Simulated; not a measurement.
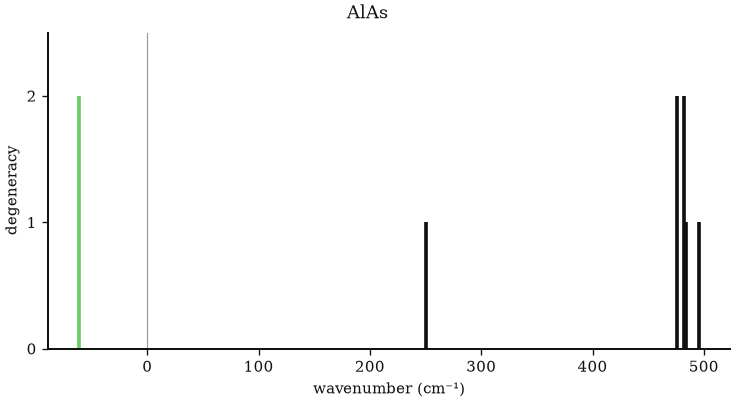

Plotted: zone-centre optical phonon frequencies (the three acoustic modes are left out) for AlAs, space group P6_3mc (No. 186). Imaginary frequencies are drawn as negative.

Starting cell:
```xyz
4
Lattice="3.6389 0.0000 0.0000 -1.8194 3.1514 0.0000 0.0000 0.0000 6.0500" Properties=species:S:1:pos:R:3 pbc="T T T"
Al    0.0000    2.1009    0.0153
Al    1.8194    1.0505    3.0403
As    0.0000    2.1009    2.2595
As    1.8194    1.0505    5.2845
```

Calculation: harmonic phonon frequencies at the zone centre with atoms at rest in the given cell, without the long-range term of polar modes, the three translations left out, imaginary frequencies are negative; plane waves with PAW datasets, Γ-centred k mesh. Level: PBEsol, no spin polarisation.

wave cutoff 420 eV; k mesh 12×12×6; occupations fixed; pressure 35 GPa; phonon method linear response.

This calculation gives: highest mode 495.6 cm⁻¹ and lowest optical mode 61.1i cm⁻¹.

Now the cell is expanded by 10.7 % in volume, to 19.20 Å³/atom, with shape and atoms relaxed (pressure 18 GPa against 35). What happens?

The highest mode falls from 495.6 to 439.0 cm⁻¹ (−11 %) and the lowest optical mode goes from 61.1i to 17.7 cm⁻¹. The shift of the highest mode amounts to a Grüneisen parameter of 1.20. The imaginary modes vanish with the change.

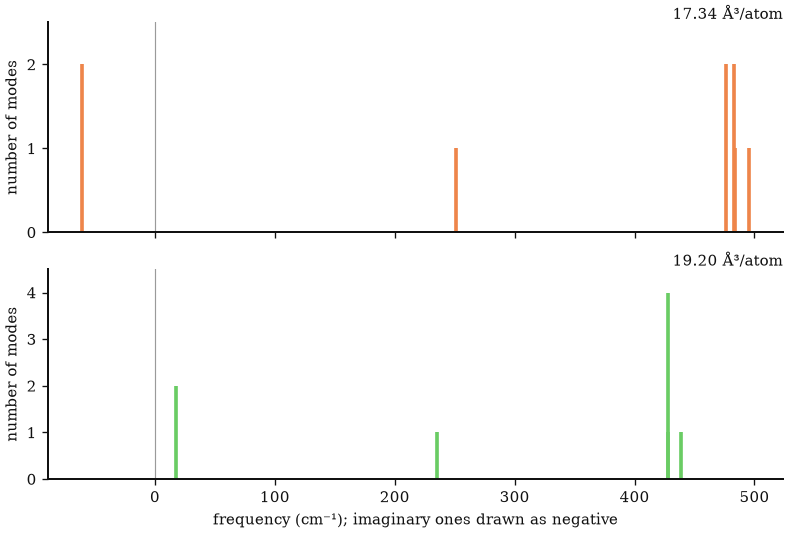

The two results together.

For both, limits of the calculation: response not fully shown to be converged on the k mesh.

Cost: of two timed runs behind this (PBEsol phonon), the shorter took 8.2 min of wall time and the longer 8.5 min, on one thread of Arm Neoverse V1. Launch command: `dft run input.yaml --threads 1 --pin off --max-ram 3072MiB --backend cpu --events-out ev --progress --plain --runs-dir out`. The hosts were shared, and the program was a development build.
